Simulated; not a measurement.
## Run report: FeNi, single-point calculation

System: FeNi (2 atoms in the cell).
Method: DFT r2SCAN, scalar-relativistic, plane waves, PAW, spin-polarised.

The structure derives from an entry of the Crystallography Open Database. It belongs to a series of runs on one base structure; here: ratio of the length along z to the lengths across it x 1.2, volume and fractional coordinates fixed. Figures and captions count atoms from 1; the log counts them from 0 in places.

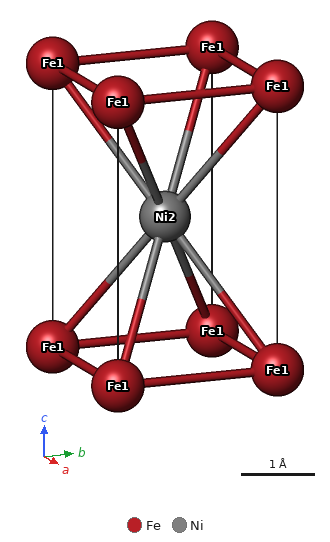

Fig. 1: The structure (ball-and-stick view of the cell of the calculation, seen slightly off an axis; atoms are numbered from 1 in the order of the input). An atom can appear more than once, as a periodic image.

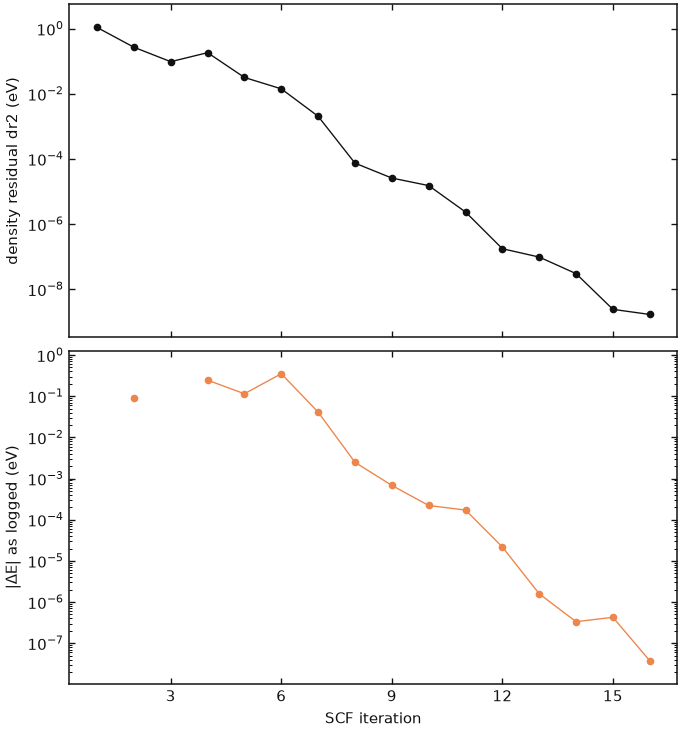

Fig. 2: Convergence of the self-consistent field: density residual dr2 and size of the energy change against the SCF iteration. The residual falls almost steadily, with no more than small rises.

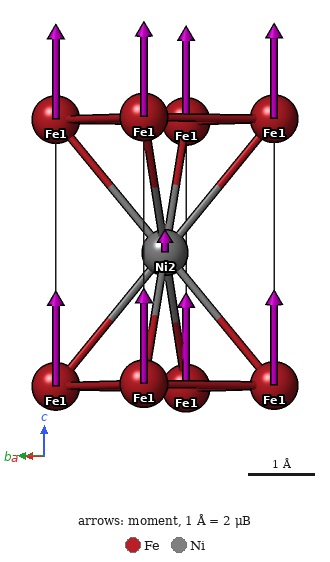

Fig. 3: Magnetic moments of the sites as pink arrows (ball-and-stick view of the cell of the calculation, seen at an oblique angle; atoms are numbered from 1 in the order of the input); small moments hardly show. The run is collinear, so the axis drawn is arbitrary. Site moments: Fe1 (2.93 μB); Ni2 (0.72 μB). They are counted near the atoms and needn't add up to the moment of the cell.

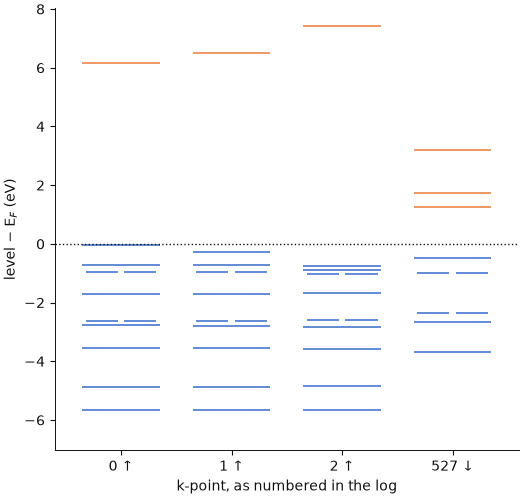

Fig. 4: Kohn–Sham levels near the Fermi level (dotted) at the few k-points that the log prints; levels within 0.02 eV of each other stand side by side. The system is metallic on the full mesh.

The input and output of the run follow.

**Input file**
```yaml
crystal:
  lattice:
    - [2.3836442612, 0.0, 0.0]
    - [0.0, 2.3836442612, 0.0]
    - [0.0, 0.0, 4.0449492665]
  atoms:
    - { symbol: Fe, position: [0.0, 0.0, 0.0], spin: 3.24 }
    - { symbol: Ni, position: [0.5, 0.5, 0.5], spin: 0.78 }
basis:
  ecutwfc: 500
kpoints:
  mp_grid: { grid: [20, 20, 14] }
hamiltonian:
  xc: r2scan
scf:
  occupations: { method: gaussian, width: 0.15 }
output:
  forces: true
  stress: true
  eigenvalues: true
  populations: true
magnetization:
  spin_polarized: true
```

Run as:
```bash
dft run input.yaml --threads 1 --pin off --max-ram 2560MiB --backend cpu --events-out ev --progress --plain --runs-dir out
```

**What the program printed**
```
Engine: dft, aarch64-unknown-linux-gnu
Pseudopotentials: kind: paw
Pseudopotential: Fe, paw, valence charge 16, recommended cutoff 500 eV (meta_gga), Fe.paw
Pseudopotential: Ni, paw, valence charge 18, recommended cutoff 500 eV (meta_gga), Ni.paw
Functional definition: r2SCAN
  parameter k0 = 0.174
  parameter k1 = 0.065
  parameter a1 = 4.9479
  exchange = r2scan_x(k0 = k0, k1 = k1, a1 = a1)
  correlation = r2scan_c
Crystal: 2 atoms, lattice volume = 22.982 Å³
Basis set: ecut = 500 eV, 603 PW (Γ), exchange–correlation on 72×72×120 points (64 copies of the dense FFT grid, shifted against one another)
Bands: 24, of which v1, the nominal top of the filled ones, is band 17 counted from 1 (16 counted from 0)
Symmetry: 16 space group operations
Space group: P4/mmm (ITA 123), of the structure as read, at distance tolerance 2.8e-5 Å
Magnetic group: BNS 123.339 (UNI 999), of the structure as read, at distance tolerance 2.8e-5 Å
k-points: 528 of 5600
Non-local potential: Fe, projectors of the file, l = 0: 3, l = 1: 2, l = 2: 3, l = 3: 1
Non-local potential: Ni, projectors of the file, l = 0: 3, l = 1: 2, l = 2: 3, l = 3: 1
PAW form: soft (Blöchl's): semilocal exchange-correlation on the pseudo side does not see the compensation charge
PAW frozen core: Fe, regenerated for the run's functional (the file was generated under x = pbe(κ = 0.804, μ = 0.2195149727645171), c = pbe(β = 0.06672455060314922))
PAW frozen core: Ni, regenerated for the run's functional (the file was generated under x = pbe(κ = 0.804, μ = 0.2195149727645171), c = pbe(β = 0.06672455060314922))
PAW one-centre angular grid: Fe, 590 points (default); XC on 160 Gauss nodes
PAW one-centre angular grid: Ni, 590 points (default); XC on 160 Gauss nodes
Initial density: superposition of atomic densities (chi_scale 0.1, normalization cell)
Starting moments: Σ|m| = 4.02 μB on 2 of 2 sites
Initial wavefunctions: pseudopotential atomic-orbital guess
Functional: x = r2scan, c = r2scan; τ floored in thin density (d = 2e-4 eV/Å³)
SCF iter   1: F=—  HF=-10329.704133 eV  |F-HF|=—  |Δ(HF+E_count)|=         —  Δρ=6.75e-2 (↑2.13e-2 ↓6.75e-2)  dr2=1.09e0  dr2_τ=1.06e-2  dr2_m=1.72e-1  M=3.753 μB ∫|m|=3.966 μB  β_m=1.00  ethr=3.10e-3  ⟨swp⟩=4.9  Hψ=91931  notcnv=0
Mixer restart at iter 1: flushing history
preconditioner: auto → none  [metal: Δε(μ)=0.001 eV  Ē_g=10.740 eV  σ=0.150 eV  W_gap=0.00  n_scr=6 (ndim 8)  ℏωp=32.9 eV  f_vac=0.000  D(μ)=1.97/eV (n_scr^D=20)  sad-step TF]
SCF iter   2: F=—  HF=-10329.795907 eV  |F-HF|=—  |Δ(HF+E_count)|=   9.18e-2  Δρ=2.60e-2 (↑1.59e-2 ↓2.60e-2)  dr2=2.69e-1  dr2_τ=4.25e-3  dr2_m=1.89e-2  M=3.655 μB ∫|m|=4.052 μB  β_m=1.00  ethr=3.10e-3  ⟨swp⟩=2.5  Hψ=47029  notcnv=0  defer=1945  κ⁻¹=1.0e0(r=1)
SCF iter   3: F=—  HF=-10330.359920 eV  |F-HF|=—  |Δ(HF+E_count)|=         —  Δρ=1.92e-2 (↑1.03e-2 ↓1.92e-2)  dr2=9.68e-2  dr2_τ=7.51e-4  dr2_m=1.85e-2  M=3.621 μB ∫|m|=4.090 μB  β_m=1.00  ethr=7.92e-4  ⟨swp⟩=2.5  Hψ=41047  notcnv=0  defer=1949
Mixer restart at iter 3: flushing history
SCF iter   4: F=—  HF=-10330.605871 eV  |F-HF|=—  |Δ(HF+E_count)|=   2.46e-1  Δρ=2.65e-2 (↑8.79e-3 ↓2.65e-2)  dr2=1.83e-1  dr2_τ=4.62e-4  dr2_m=1.97e-2  M=3.553 μB ∫|m|=4.049 μB  β_m=1.00  ethr=2.85e-4  ⟨swp⟩=2.6  Hψ=47994  notcnv=0  defer=1980  κ⁻¹=1.0e0(r=1)
SCF iter   5: F=—  HF=-10330.720638 eV  |F-HF|=—  |Δ(HF+E_count)|=   1.15e-1  Δρ=1.14e-2 (↑6.50e-3 ↓1.14e-2)  dr2=3.17e-2  dr2_τ=2.88e-4  dr2_m=1.76e-3  M=3.554 μB ∫|m|=4.055 μB  β_m=1.00  ethr=2.85e-4  ⟨swp⟩=2.2  Hψ=34355  notcnv=0  defer=1985  κ⁻¹=1.8e-3(r=2)
SCF iter   6: F=—  HF=-10331.073475 eV  |F-HF|=—  |Δ(HF+E_count)|=   3.53e-1  Δρ=6.67e-3 (↑3.20e-3 ↓6.67e-3)  dr2=1.42e-2  dr2_τ=6.16e-5  dr2_m=8.87e-4  M=3.492 μB ∫|m|=4.023 μB  β_m=1.00  ethr=9.31e-5  ⟨swp⟩=2.3  Hψ=52001  notcnv=0  defer=1997  κ⁻¹=3.1e-4(r=3)
SCF iter   7: F=—  HF=-10331.114694 eV  |F-HF|=—  |Δ(HF+E_count)|=   4.12e-2  Δρ=2.53e-3 (↑1.27e-3 ↓2.53e-3)  dr2=2.04e-3  dr2_τ=1.61e-5  dr2_m=1.93e-4  M=3.468 μB ∫|m|=4.001 μB  β_m=1.00  ethr=4.18e-5  ⟨swp⟩=2.1  Hψ=48114  notcnv=0  defer=2000  κ⁻¹=2.9e-4(r=4)
SCF iter   8: F=—  HF=-10331.117182 eV  |F-HF|=—  |Δ(HF+E_count)|=   2.49e-3  Δρ=7.41e-4 (↑3.72e-4 ↓7.41e-4)  dr2=7.43e-5  dr2_τ=1.36e-6  dr2_m=2.95e-5  M=3.461 μB ∫|m|=3.988 μB  β_m=1.00  ethr=6.01e-6  ⟨swp⟩=2.5  Hψ=42448  notcnv=0  defer=2004  κ⁻¹=7.1e-5(r=5)
SCF iter   9: F=—  HF=-10331.117864 eV  |F-HF|=—  |Δ(HF+E_count)|=   6.83e-4  Δρ=3.94e-4 (↑2.40e-4 ↓3.94e-4)  dr2=2.59e-5  dr2_τ=2.85e-7  dr2_m=5.77e-6  M=3.456 μB ∫|m|=3.985 μB  β_m=1.00  ethr=2.19e-7  ⟨swp⟩=2.0  Hψ=42865  notcnv=0  defer=2005  κ⁻¹=4.3e-6(r=6)
SCF iter  10: F=—  HF=-10331.118086 eV  |F-HF|=—  |Δ(HF+E_count)|=   2.22e-4  Δρ=3.64e-4 (↑1.96e-4 ↓3.64e-4)  dr2=1.52e-5  dr2_τ=1.21e-7  dr2_m=7.38e-6  M=3.456 μB ∫|m|=3.984 μB  β_m=1.00  ethr=7.63e-8  ⟨swp⟩=2.0  Hψ=42758  notcnv=0  defer=2005  κ⁻¹=2.5e-6(r=7)
SCF iter  11: F=—  HF=-10331.118258 eV  |F-HF|=—  |Δ(HF+E_count)|=   1.72e-4  Δρ=1.07e-4 (↑1.07e-4 ↓8.46e-5)  dr2=2.35e-6  dr2_τ=1.96e-8  dr2_m=3.43e-7  M=3.453 μB ∫|m|=3.980 μB  β_m=1.00  ethr=4.46e-8  ⟨swp⟩=2.0  Hψ=43245  notcnv=0  defer=2005  κ⁻¹=8.9e-7(r=8)
SCF iter  12: F=—  HF=-10331.118280 eV  |F-HF|=—  |Δ(HF+E_count)|=   2.18e-5  Δρ=3.47e-5 (↑3.09e-5 ↓3.47e-5)  dr2=1.75e-7  dr2_τ=3.03e-9  dr2_m=3.31e-8  M=3.453 μB ∫|m|=3.979 μB  β_m=1.00  ethr=6.91e-9  ⟨swp⟩=2.1  Hψ=43438  notcnv=0  defer=2005  κ⁻¹=8.3e-7(r=8)
SCF iter  13: F=—  HF=-10331.118282 eV  |F-HF|=—  |Δ(HF+E_count)|=   1.59e-6  Δρ=1.90e-5 (↑1.90e-5 ↓1.88e-5)  dr2=9.71e-8  dr2_τ=1.82e-9  dr2_m=1.43e-8  M=3.453 μB ∫|m|=3.979 μB  β_m=1.00  ethr=5.16e-10  ⟨swp⟩=2.2  Hψ=43610  notcnv=0  defer=2005  κ⁻¹=3.2e-6(r=8)
SCF iter  14: F=—  HF=-10331.118282 eV  |F-HF|=—  |Δ(HF+E_count)|=   3.34e-7  Δρ=1.34e-5 (↑1.08e-5 ↓1.34e-5)  dr2=3.01e-8  dr2_τ=3.36e-10  dr2_m=3.20e-9  M=3.453 μB ∫|m|=3.980 μB  β_m=1.00  ethr=2.86e-10  ⟨swp⟩=2.0  Hψ=43130  notcnv=0  defer=2005  κ⁻¹=3.6e-6(r=8)
SCF iter  15: F=—  HF=-10331.118283 eV  |F-HF|=—  |Δ(HF+E_count)|=   4.27e-7  Δρ=3.78e-6 (↑3.36e-6 ↓3.78e-6)  dr2=2.41e-9  dr2_τ=5.30e-11  dr2_m=4.05e-10  M=3.453 μB ∫|m|=3.979 μB  β_m=1.00  ethr=8.84e-11  ⟨swp⟩=2.0  Hψ=43480  notcnv=0  defer=2005  κ⁻¹=1.3e-6(r=8)
SCF iter  16: F=-10331.118283 eV  HF=-10331.118283 eV  |F-HF|=1.69e-8  |Δ(HF+E_count)|=   3.76e-8  Δρ=2.12e-6 (↑1.94e-6 ↓2.12e-6)  dr2=1.68e-9  dr2_τ=2.02e-11  dr2_m=2.42e-10  M=3.453 μB ∫|m|=3.980 μB  ethr=7.08e-12  ⟨swp⟩=6.5  Hψ=107026  notcnv=0
SCF 1 converged in 16 iterations: F = -10331.118283 eV  dr2 = 1.68e-9
  greatest PAW one-centre occupation: 1.005 electrons in one spin orbital (limit 2), on the Fe atom at site 0 (counted from 0), in its partial waves of l = 1
this state was not tested for a lower state beside it, because the mixer in use, unlike msr1, does not test its closes by its own steps (another_mixer; see scf.mixing.algorithm and scf.lower_state_search)
SCF converged after 16 iterations
Magnetization: 3.4529 μB (18.7265 up, 15.2735 down)
Absolute magnetization: 3.9799 μB (∫|ρ↑−ρ↓|, with the PAW one-centre terms)
Spin contamination: 0.1734 ħ² per cell (⟨S²⟩ above its minimum at these occupations)
Per-site moments (μB) at R_I (Å): [(2.9272125730072283, 0.983253257745), (0.72271194192864, 0.983253257745)]
Free energy (F): -10331.118283 eV
Harris-Foulkes:  -10331.118283 eV  (|F-HF|=1.69e-8)
Internal energy: -10331.100961 eV  (E = F + TS)
E sigma→0 (E₀):  -10331.109622 eV
Entropy (-TS):   -0.017322 eV (-8.661 meV/atom)
Fermi energy:    17.693344 eV
--- Per-component energies (eV) ---
  E_band       = -565.365246
  E_kinetic    = 629.786740
  E_local      = -5651.626884  (includes V_loc(G=0)·N_el)
  E_nonlocal   = 864.584447
  E_hartree    = 2369.369736
  E_xc         = -191.230755
  E_vxc        = -284.048098  (∫ρ·V_xc dr)
  E_paw        = -3024.176649  (= ΣΔE_a)
  E_vpaw       = -883.602550  (= ΣTr[D̂ρ^β])
  E_aug_tail   = 0.000526  (compensation charges beyond the density's cutoff)
  E_vtau       = 20.802051  (kinetic-family band-sum trace: ∫τ·v_τ [+ j·A + Jᵃ·Aᵃ] dr)
  E_ewald      = -5327.218577
  E_core_change = -0.589544  (= ΣΔE_core)
  E_smearing   = -0.017322  (= −TS)
  E_closure    = -0.000000  (closes the sum)
  Σ components = -10331.118283   (vs F -10331.118283, Δ=0.00e0)
--- Forces (eV/Å), atoms counted from 1 ---
  atom   1  Fe    -0.00000000     0.00000000     0.00000000
  atom   2  Ni     0.00000000    -0.00000000     0.00000000
  max |Σ_I F_I| component: 6.31e-30 eV/Å
--- Stress (GPa, compression-positive) ---
        7.423542       0.000000       0.000000
        0.000000       7.423542       0.000000
        0.000000       0.000000     -24.025468
  P = ⅓ Tr σ = -3.0595 GPa (-30.595 kbar)
--- Band table (eV; the first three rows and the last of 1056) ---
  k-point 0 ↑: bands = ["-89.7374", "-74.9362", "-48.7260", "-48.4939", "-48.4939", "-39.8026", "-39.3176", "-39.3176", "8.6253", "12.0378", "12.8051", "14.1610", "14.9277", "15.0517", "15.0517", "15.9990", "16.7404", "16.7404", "16.9586", "17.6597", "23.8543", "35.6409", "35.6409", "40.0019"]
  k-point 1 ↑: bands = ["-89.7374", "-74.9362", "-48.7260", "-48.4938", "-48.4938", "-39.8027", "-39.3176", "-39.3176", "8.6779", "12.0378", "12.8143", "14.1500", "14.9083", "15.0655", "15.0655", "16.0002", "16.7209", "16.7209", "16.9573", "17.4052", "24.2082", "35.7173", "35.7173", "40.0051"]
  k-point 2 ↑: bands = ["-89.7374", "-74.9362", "-48.7259", "-48.4938", "-48.4938", "-39.8030", "-39.3176", "-39.3176", "8.8346", "12.0324", "12.8409", "14.1184", "14.8499", "15.1059", "15.1059", "16.0035", "16.6647", "16.6647", "16.7873", "16.9536", "25.1307", "35.9436", "35.9436", "40.0143"]
  k-point 527 ↓: bands = ["-88.4209", "-70.3558", "-47.4429", "-47.4429", "-47.3743", "-35.3431", "-35.3431", "-35.1021", "14.0171", "15.0328", "15.3448", "15.3448", "16.7049", "16.7049", "17.2287", "18.9573", "19.4141", "20.9017", "26.3151", "26.3151", "26.3764", "26.3764", "29.0934", "29.4659"]
--- Löwdin populations: 2 sites ---
  site symbol       q [e]    m [muB]
     0     Fe     15.7008     2.9623
     1     Ni     17.8060     0.6883
  spilling = 0.014506 (of n_electrons = 34.000000)
```

**Summary**

| quantity | value |
| --- | --- |
| outcome | converged |
| space group (tolerance 0.01 Å) | P4/mmm (123) |
| electrons treated | 34 |
| free energy | −10331.1183 eV |
| Fermi energy | 17.693 eV |
| gap on the k-point mesh | none (metallic) |
| net moment of the cell | 3.45 μB |
| integrated absolute moment | 3.98 μB |
| pressure | −3.06 GPa |
| largest force (length of the vector) | under 0.001 eV/Å |
| hardware | 1 thread of Arm Neoverse V1, 24 GiB of memory available, shared host |
| wall time | 2.9 min |
| peak memory | 0.82 GiB |

**Notes**

The electronic state found may not be the lowest one. Warnings of the run: no lower state was ruled out.
